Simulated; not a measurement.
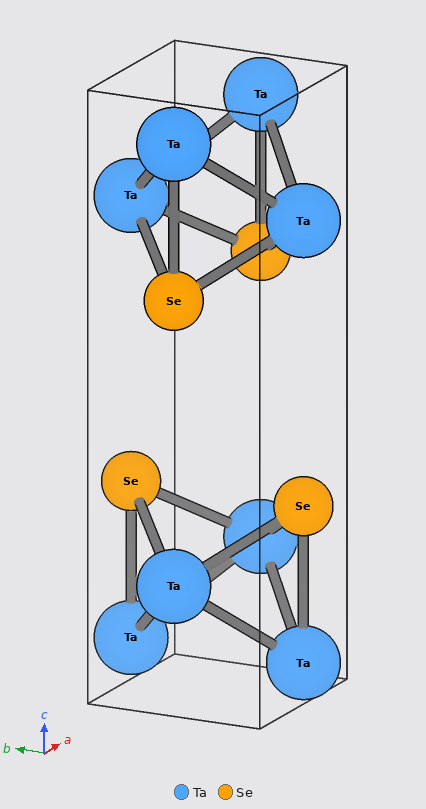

A ball-and-stick rendering, viewed from a general direction. The conventional unit cell is drawn as a box.

Lattice: a = 3.39 Å, b = 3.39 Å, c = 11.26 Å, α = 90.00°, β = 90.00°, γ = 90.00°.

**Count the atoms and give the formula.**

Ta2Se. The cell holds 4 Ta, 2 Se, counting shared atoms by their share.

**Space group?**

P4/nmm (No. 129), with Ta on 2c, Ta on 2c and Se on 2c.

Origin of the cell: a structure based on an entry of the Crystallography Open Database. It was relaxed at fixed volume with the program, DFT PBE, scalar-relativistic, plane waves, PAW.

Run time: the PBE fixed-volume relaxation behind this (6 atoms in its input) needed 70 s on 4 threads of Arm Neoverse V2, with a peak memory of 0.78 GiB. The host was shared, and the program was a development build.
